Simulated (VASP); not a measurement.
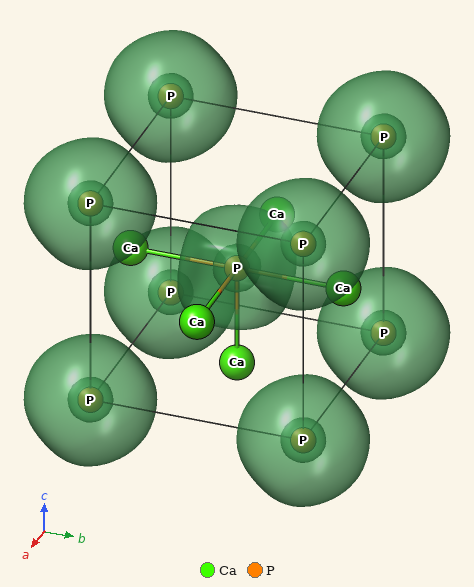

Ca3P2. Isosurface of the electron localisation function at 0.7 (green), seen at an oblique angle. Only the valence region is drawn (cores and ρ < 0.01 e/Å³ removed). Sticks mark near contacts.

Space group P4mm; a structure from a database of computed crystals, not necessarily the ambient phase; not relaxed (largest force 1.3 eV/Å).

Computed with VASP 6.6.1, Kohn-Sham DFT of a periodic cell, r2SCAN, VASP PAW PBE potentials, recommended.

Input file:

```
SYSTEM = Ca3P2
PREC = Accurate ; ENCUT = 520
EDIFF = 1E-6 ; ISMEAR = 0
SIGMA = 0.01 ; LREAL = .FALSE.
LASPH = .TRUE. ; NELM = 100
ALGO = Normal ; ISIF = 2
LWAVE = .FALSE. ; LCHARG = .TRUE.
METAGGA = R2SCAN ; LMIXTAU = .TRUE.
LELF = .TRUE. ; LVHAR = .TRUE.
NBANDS = 28 ; ISTART = 1
```

Command:

```sh
cat potpaw_PBE.64/Ca_sv/POTCAR potpaw_PBE.64/P/POTCAR > POTCAR
cp INCAR.step1 INCAR
mpirun -np 1 vasp_std > vasp.out
cp INCAR.step2 INCAR
mpirun -np 1 vasp_std > vasp.out
```

Below, planes, directions and counts refer to the conventional cell (a = 5.31 Å, b = 5.31 Å, c = 5.31 Å, α = 90.00°, β = 90.00°, γ = 90.00°).

### Describe the localisation domains.

The ELF exceeds this value in two regions wrapped around P (the valence shell of each), counted in one cell of 5 atoms. Any copies at cell faces, edges or corners count once.

Values along the shortest contacts:
Ca–P (2.55 Å): the ELF peaks at about 0.80 in the valence shell of P, 0.9 Å from its nucleus, and is about 0.35 at the midpoint. Ca–P (2.65 Å): the ELF peaks at about 0.85 in the valence shell of P, 0.9 Å from its nucleus, and is about 0.35 at the midpoint.

### Does the calculation make it a metal, or give it a gap?

It is gapped, with a Kohn–Sham gap of 3.0 eV on the k-point mesh, an upper bound to the gap of this method.

Timing: the r2SCAN single point behind this (5 atoms in its input) took 33 s (wall time) on one MPI rank of Intel Xeon Platinum 8488C (Sapphire Rapids). The host was shared, so the time is rough.
